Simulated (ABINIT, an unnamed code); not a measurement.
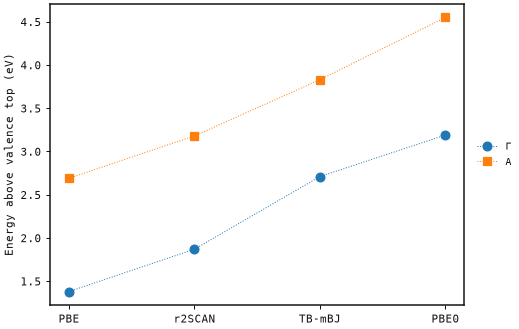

Lowest conduction level at each named k point, counted from the valence-band top at Γ, by several methods on one cell of wurtzite AgI, space group P6_3mc, 4 atoms in the cell; a = 4.590 Å, c = 7.520 Å (hexagonal axes). All runs are without spin-orbit coupling and carry no moments.

```
method  program  Γ (eV)  A (eV)
   PBE  unnamed    1.38    2.69
r2SCAN  unnamed    1.87    3.18
TB-mBJ   ABINIT    2.71    3.83
  PBE0  unnamed    3.19    4.55
```

What does HSE06 give? It was run as: HSE06, unnamed-code PAW, 6×6×4 k mesh, 420 eV cutoff, Fermi-Dirac smearing of 0.05 eV (unnamed code).

HSE06 screens off the long-range part of PBE0's exact exchange, so it lies between PBE and PBE0, here 0.66 eV under PBE0 at Γ. HSE06 gives 2.53 eV at Γ and 3.86 eV at A, which is +1.15 eV from PBE at Γ.

Does HSE06 shift these levels rigidly from PBE?

The shifts are +1.15 eV at Γ and +1.17 eV at A: a spread of 0.03 eV on a mean of 1.17 eV, so one shift describes them well.

How do the methods rank at Γ?

From low to high: PBE 1.38, r2SCAN 1.87, HSE06 2.53, TB-mBJ 2.71, PBE0 3.19 eV.

Settings. PBE: unnamed-code PAW, 7×7×4 k mesh, 420 eV cutoff, Fermi-Dirac smearing of 0.05 eV (unnamed code). r2SCAN: unnamed-code PAW, 7×7×4 k mesh, 500 eV cutoff, Fermi-Dirac smearing of 0.05 eV (unnamed code). TB-mBJ: JTH PAW LDA v2.0, 7×7×4 k mesh, 544 eV cutoff, Fermi-Dirac smearing of 0.05 eV (ABINIT). PBE0: unnamed-code PAW, 6×6×4 k mesh, 420 eV cutoff, Fermi-Dirac smearing of 0.05 eV (unnamed code).

These are five of the 7 methods that were run on this cell. The runs come from different programs and meshes, which adds differences of its own. Spin-orbit coupling is left out, which matters for I. r2SCAN, HSE06, TB-mBJ and PBE0: the PAW data sets were made with another functional. LDA, GGA and most meta-GGA functionals understate gaps. TB-mBJ: the constant c of TB-mBJ comes from the pseudo density here, which moves gaps by up to 0.3 eV between sets of potentials.

Wall-clock times with 4 atoms in the input: r2SCAN single point in the unnamed code, 11 s on 2 threads; PBE band structure in the unnamed code, 43 s on one thread; PBE0 band structure in the unnamed code, 2.3 min on one NVIDIA H100 GPU, with 2 threads; HSE06 band structure in the unnamed code, 2.6 min on one NVIDIA H100 GPU, with 2 threads. They ran on various AMD EPYC and Intel Xeon processors, plus one NVIDIA H100 GPU for 2 of the runs. The hosts were shared, and the unnamed code was a development build.
